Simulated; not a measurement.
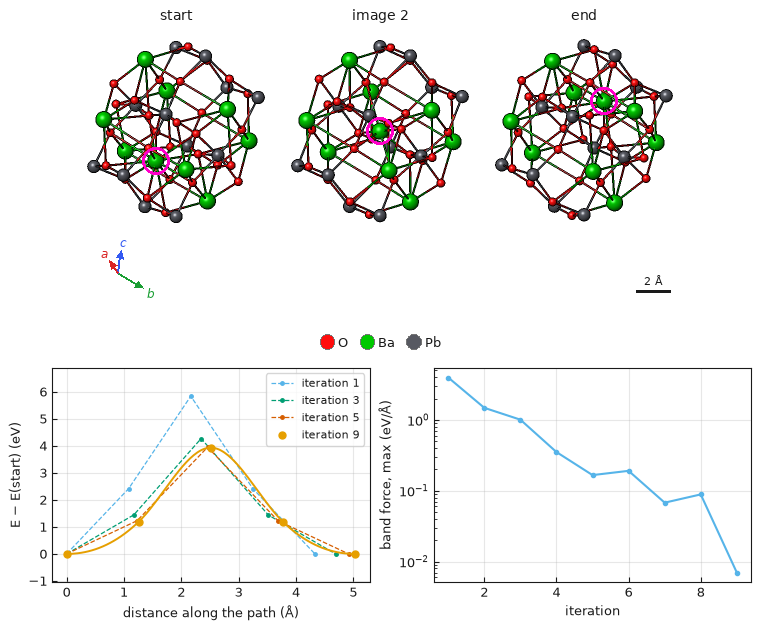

NEB run on a defect cell of composition Ba$_{3}$Pb$_{4}$O$_{12}$ with a Ba vacancy (19 atoms in the cell). Images are numbered from 0 (start) to 4 (end). The plot follows the band through its iterations. A ball-and-stick model of the atoms within 5.7 Å of the middle of the path, seen from a free direction. The moving atom is ringed, with any periodic copies. Bonds to atoms that aren't drawn are left out.

Method: DFT, PAW plane waves, PBE.

Input file:
```yaml
crystal:
  lattice:
    - [0.041276, 4.286757, 4.31198]
    - [0.041276, -4.286757, 4.31198]
    - [8.56577, 0.0, -8.62396]
  atoms:
    - { symbol: O, position: [0.72991939, 0.28563907, 0.00566201] }
    - { symbol: O, position: [0.27721672, 0.7294697, -0.00010354] }
    - { symbol: Ba, position: [0.25027678, 0.25321851, 0.00115268] }
    - { symbol: Ba, position: [0.74427854, 0.7455353, 0.49817679] }
    - { symbol: Pb, position: [0.50211725, 0.0003586, 0.24891625] }
    - { symbol: Pb, position: [-0.00194451, 0.49903872, 0.24905985] }
    - { symbol: O, position: [0.19422811, 0.18791995, 0.22376383] }
    - { symbol: O, position: [0.8136069, 0.81300092, 0.28167528] }
    - { symbol: O, position: [0.28394775, 0.71496452, 0.25162043] }
    - { symbol: O, position: [0.72254475, 0.28557694, 0.25229296] }
    - { symbol: O, position: [0.72139293, 0.28523403, 0.49988453] }
    - { symbol: O, position: [0.27021883, 0.72253266, 0.49823552] }
    - { symbol: Ba, position: [0.25003947, 0.25230995, 0.50193889] }
    - { symbol: Pb, position: [0.49862363, -0.00187384, 0.75342813] }
    - { symbol: Pb, position: [-0.00181994, 0.49968283, 0.74791297] }
    - { symbol: O, position: [0.1963444, 0.19802996, 0.72860595] }
    - { symbol: O, position: [0.81472917, 0.80636694, 0.7799051] }
    - { symbol: O, position: [0.28729542, 0.72017793, 0.75284133] }
    - { symbol: O, position: [0.71638402, 0.28683123, 0.7528731] }
kpoints:
  mp_grid: { grid: [3, 3, 2] }
magnetization:
  spin_polarized: false
scf:
  occupations: { method: fermi_dirac, width: 0.1 }
hamiltonian:
  pseudopotentials: { kind: paw }
  xc: pbe
basis:
  ecutwfc: 420
neb:
  images: 3
  relax_end_points: true
  climbing: true
  f_tol: 0.05
  max_iterations: 40
  order_check: false
  final_atoms:
    - { symbol: O, position: [0.72991939, 0.28563907, 0.00566201] }
    - { symbol: O, position: [0.27721672, 0.7294697, -0.00010354] }
    - { symbol: Ba, position: [0.25027678, 0.25321851, 0.00115268] }
    - { symbol: Ba, position: [0.74427854, 0.7455353, 0.49817679] }
    - { symbol: Pb, position: [0.50211725, 0.0003586, 0.24891625] }
    - { symbol: Pb, position: [-0.00194451, 0.49903872, 0.24905985] }
    - { symbol: O, position: [0.19422811, 0.18791995, 0.22376383] }
    - { symbol: O, position: [0.8136069, 0.81300092, 0.28167528] }
    - { symbol: O, position: [0.28394775, 0.71496452, 0.25162043] }
    - { symbol: O, position: [0.72254475, 0.28557694, 0.25229296] }
    - { symbol: O, position: [0.72139293, 0.28523403, 0.49988453] }
    - { symbol: O, position: [0.27021883, 0.72253266, 0.49823552] }
    - { symbol: Ba, position: [0.74933594, 0.74564252, 0.99799231] }
    - { symbol: Pb, position: [0.49862363, -0.00187384, 0.75342813] }
    - { symbol: Pb, position: [-0.00181994, 0.49968283, 0.74791297] }
    - { symbol: O, position: [0.1963444, 0.19802996, 0.72860595] }
    - { symbol: O, position: [0.81472917, 0.80636694, 0.7799051] }
    - { symbol: O, position: [0.28729542, 0.72017793, 0.75284133] }
    - { symbol: O, position: [0.71638402, 0.28683123, 0.7528731] }
```

Launched with:
```bash
dft run input.yaml --threads 4 --pin off --max-ram 8192MiB --backend cpu --events-out ev --progress --plain --runs-dir out
```

How did the profile develop, and is the result final?

The run is converged, with reservations. The band converged in 9 iterations. The largest component of the band force went from 4 to 0.007 eV/Å. The climbing image converged on the top of the path. Its curvatures weren't checked. The first iteration put the highest image at 5.84 eV. The barrier is about 3.93 eV in both directions, with image 2 at the top; the ends have the same energy.

Limits of the set-up: the periodic images lie only 6.1 Å apart, so the values are limited by the cell's size.

Cost: 3.3 min on 4 threads of Intel(R) Xeon(R) 6975P-C (Granite Rapids) (shared host), peak memory 2 GiB.
